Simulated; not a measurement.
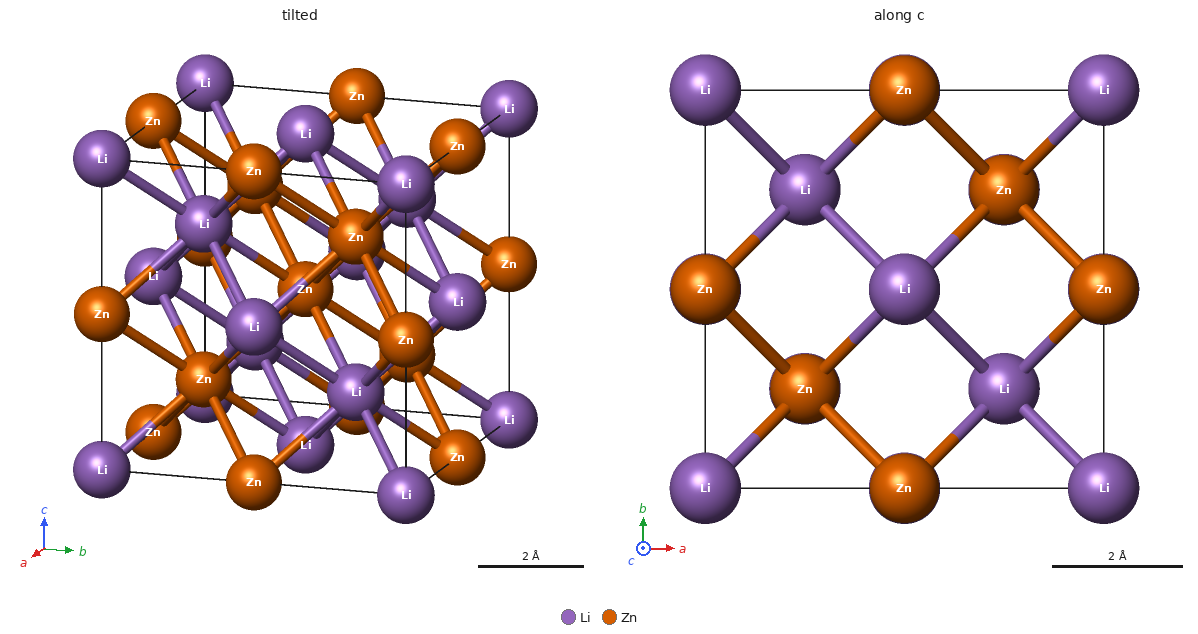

The image is a ball-and-stick drawing of a crystal, viewed slightly off an axis and along the c axis. The parallelepiped is the conventional unit cell.

LiZn, space group Fd-3m (No. 227), a = 6.161 Å, b = 6.161 Å, c = 6.161 Å, α = 90.00°, β = 90.00°, γ = 90.00°. The starting point was a structure as deposited in the Crystallography Open Database. Earlier steps of the study may have refined or changed the cell and positions. It was run through an electronic-structure code as a DFT input.

This one geometry was computed with an electronic-structure code (DFT, plane waves, PAW) at three levels of theory: PBE, LDA and r2SCAN.

Which level gives the highest pressure at this volume, and what does that say about its equilibrium volume?

Answer. Highest: PBE (0.0 GPa), which points to the largest equilibrium volume. Lowest, with the smallest volume: LDA (-4.8 GPa). Levels within 0.5 GPa of each other can't be told apart.

How does the band gap change with the level of theory?

Answer. All levels give a metal.

Collect the results in a table.

Answer.
| level | cutoff (eV) | k-mesh of the run's cell | gap (eV) | pressure (GPa) |
| --- | --- | --- | --- | --- |
| PBE | 420 | 12×12×12 | metal | 0.0 |
| LDA | 420 | 12×12×12 | metal | -4.8 |
| r2SCAN | 500 | 12×12×12 | metal | -1.4 |

Gaps are taken on the k-mesh, the band path or extra points of each run.

Wall times with 4 atoms in the input: PBE single point, 47 s; LDA single point, 47 s; r2SCAN single point, 63 s. They ran on one thread of Intel Xeon Platinum 8375C (Ice Lake). Launch command: `dft run input.yaml --threads 1 --pin off --max-ram 2560MiB --backend cpu --events-out ev --progress --plain --runs-dir out`. Each time covers all that its run computed. The hosts were shared with other jobs. The program was a development build.
